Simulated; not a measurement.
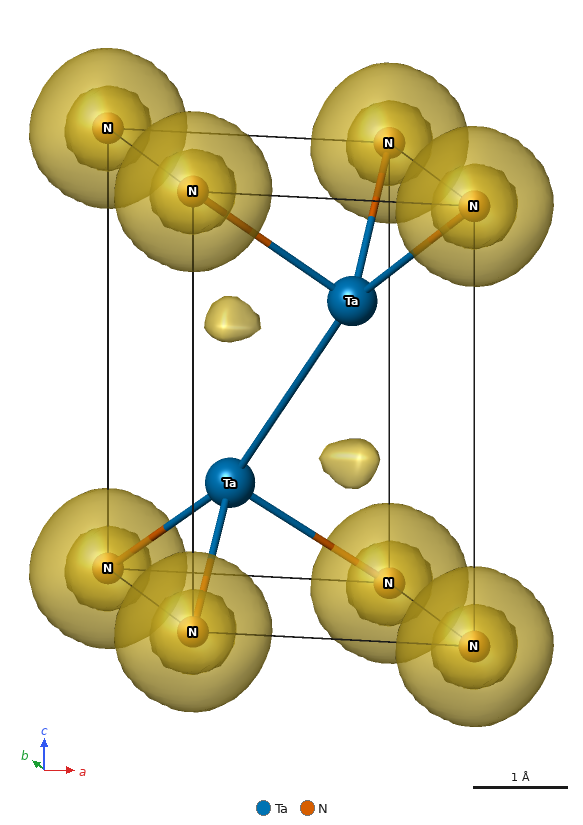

The picture shows: Ta$_{2}$N. Isosurface of the ELF at 0.7 (yellow), seen slightly off an axis. Core shells and regions of very low density are left out. Sticks mark near contacts.

Space group P3m1; a structure from a database of computed crystals, not necessarily the ambient phase; changed on purpose from its base cell (atom 1 (Ta) moved by (+0.000, -0.100) A along [1 1 0] and z); not relaxed (largest force 1.8 eV/Å); computed without spin polarisation.

Theory: DFT PBEsol, scalar-relativistic, plane waves, PAW.

```
CELL_PARAMETERS angstrom
3.07862 0.00000 0.00000
-1.53931 2.66616 0.00000
0.00000 0.00000 4.82326
ATOMIC_POSITIONS crystal
Ta 0.66667 0.33333 0.72552
Ta 0.33333 0.66667 0.25374
N 0.00000 0.00000 0.00000
```

> Describe the localisation domains.

The surface consists of one region wrapped around N (its valence shell) and two pockets between the atoms, centred on no nucleus (multi-centre or interstitial), counted in one cell of 3 atoms. Any copies at cell faces, edges or corners count once. Profiles from the grid: Ta–N (2.16 Å): the ELF peaks at about 0.80 in the valence shell of N, 0.6 Å from its nucleus, and drops to about 0.20 between the two atoms; no localised pair shows between them. Ta–Ta (2.89 Å): the ELF is about 0.35 at the midpoint.

> Does the calculation make it a metal, or give it a gap?

It has no gap at the Fermi level in this calculation; for some compounds with open d or f shells that is a failure of the functional, or of the magnetic order tried, and not a property.

The PBEsol single point behind this (3 atoms in its input) took 7 s on 2 threads of Intel Xeon 6975P-C (Granite Rapids), with a peak memory of 0.56 GiB. Command: `dft run input.yaml --threads 2 --pin off --max-ram 5120MiB --backend cpu --events-out ev --progress --plain --runs-dir out`. The host was shared, so the time is rough. The program was a development build.
